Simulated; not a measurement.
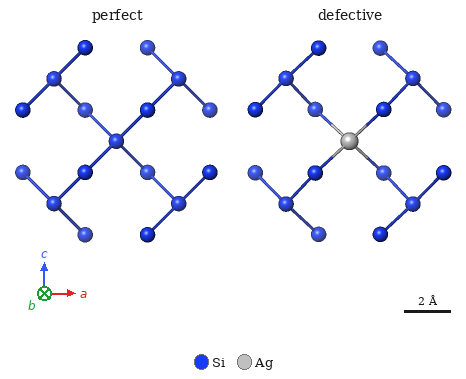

Left: perfect Si. Right: the same region with one point defect, after relaxing the atoms in a supercell of 32 sites. Style: ball-and-stick. Shown: the atoms within 5.4 Å of one point, in a slice 4.2 Å thick across the line of sight, along the b axis.

Level of theory: DFT PBEsol, scalar-relativistic, plane waves, PAW. (plane-wave cutoff 420 eV; k-point mesh 3 × 3 × 3; occupations gaussian; smearing width 0.02 eV; no spin polarisation) The cell is small and the k-mesh coarse, so the numbers are rough. A uniform background neutralises the charged cell. The axes drawn are those of the host's conventional cell.

What kind of defect was made?

Answer. A silicon atom is replaced by silver.

The charge state of the cell is +1.

What does the relaxation do around it?

Answer. In the host the Si atom has 4 Si at 2.35 Å; the Ag atom ends with 4 Si at 2.46 Å. Of the host's atoms, a silicon atom moves furthest from its site, by 0.14 Å.

Wall time of the runs with 32 atoms in the input, where recorded: PBEsol single point, 42 s; PBEsol relaxation, 7.7 min. They ran on 4 threads of Intel Xeon at 2.1 GHz (Emerald Rapids). Each time covers all that its run computed. The machines were shared with other jobs. The program was a development build.
